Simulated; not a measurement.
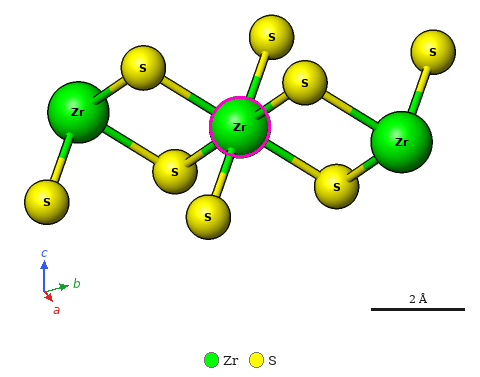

Perfect ZrS2. Style: ball-and-stick. Shown: the atoms within 5.4 Å of one point, in a slice 4.2 Å thick across the line of sight, slightly off an axis.

The calculation used DFT PBE, scalar-relativistic, plane waves, PAW. (plane-wave cutoff 420 eV; k-point mesh 1 × 1 × 1; occupations gaussian; smearing width 0.01 eV; collinear spin) The cell is small and the k-mesh coarse, so the numbers are rough. A uniform background neutralises the charged cell. The axes drawn are those of the host's conventional cell.

A zirconium atom is replaced by titanium at the ringed place, in charge state −1. The supercell has 48 sites, and the atoms are relaxed at the host's cell.

Question: How do the neighbours respond?

Answer: In the host the Zr atom has 6 S at 2.57 Å; the Ti atom ends with 6 S at 2.48 to 2.49 Å. Of the host's atoms, a sulfur atom moves furthest from its site, by 0.10 Å. The cell's net moment is 1.00 μB.

The relaxed defect, seen from the same direction:

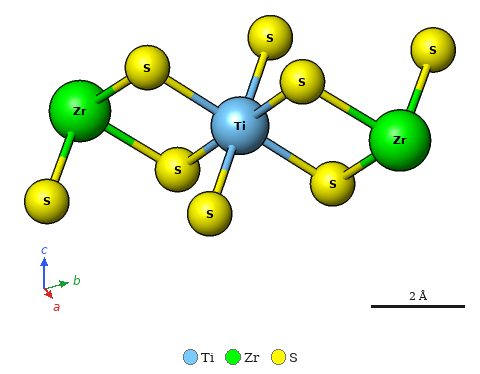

Wall-clock times with 48 atoms in the input, where recorded: PBE single point, 6.3 s; PBE relaxation, 99 s. They ran on 4 threads of Arm Neoverse V1. The times give a sense of scale, and aren't a controlled comparison. The machines were shared, and the program was a development build.
